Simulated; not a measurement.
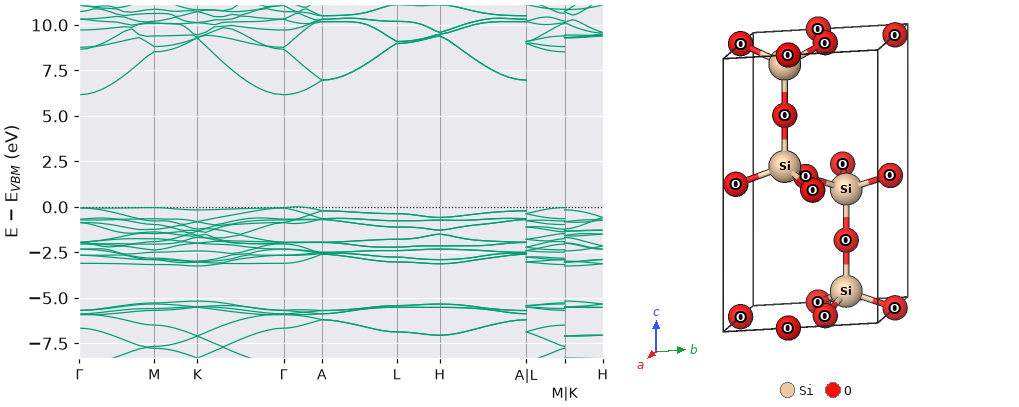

Band structure, beside the structure. Energies are counted from the top of the valence band.

System: SiO2, space group P6_322, 12 atoms in the cell.

```cif
data_structure
_symmetry_space_group_name_H-M 'P 1'
_symmetry_Int_Tables_number 1
_cell_length_a 5.0691
_cell_length_b 5.0691
_cell_length_c 8.5585
_cell_angle_alpha 90.000
_cell_angle_beta 90.000
_cell_angle_gamma 120.000
_cell_volume 190.45
loop_
_atom_site_label
_atom_site_type_symbol
_atom_site_fract_x
_atom_site_fract_y
_atom_site_fract_z
_atom_site_occupancy
Si1 Si 0.33333 0.66667 0.43713 1
Si2 Si 0.33333 0.66667 0.06287 1
Si3 Si 0.66667 0.33333 0.56287 1
Si4 Si 0.66667 0.33333 0.93713 1
O1 O 0.42126 0.00000 0.00000 1
O2 O 0.33333 0.66667 0.25000 1
O3 O 0.66667 0.33333 0.75000 1
O4 O 0.00000 0.57874 0.50000 1
O5 O 0.57874 0.57874 0.00000 1
O6 O 0.57874 0.00000 0.50000 1
O7 O 0.42126 0.42126 0.50000 1
O8 O 0.00000 0.42126 0.00000 1
```

Method: r2SCAN, built-in PAW, no spin polarisation, no spin-orbit coupling, 6×6×3 k mesh, 500 eV cutoff, Fermi-Dirac smearing of 0.05 eV.

What does the band structure say about the gap?

Answer. An insulator. The gap along this path is 6.16 eV, from the valence-band top between Γ and A to the conduction-band bottom at Γ; the smallest direct gap, between Γ and A, is only slightly larger at 6.20 eV. At M the top valence band lies only 0.04 eV lower.

How much do the top valence band and the lowest conduction band disperse along the path?

Answer. The top valence band spans 0.6 eV and the lowest conduction band 3.2 eV.

What are the direct gaps at H, K and A?

Answer. The direct gaps are 9.97 eV at H, 9.45 eV at K and 7.18 eV at A.

The PAW data sets were made with another functional. LDA, GGA and most meta-GGA functionals understate gaps. The usual form of SiO2 is α-quartz.

Time and hardware: the r2SCAN band structure behind this (12 atoms in its input) needed 44 s of wall time on 4 threads of Intel Xeon at 2.5 GHz (Skylake/Cascade Lake), with a peak memory of 1.4 GiB. The command was `dft run input.yaml --threads 4 --pin off --max-ram 11264MiB --backend cpu --events-out ev --progress --plain --runs-dir out`. The host was shared with other jobs. The program was a development build.
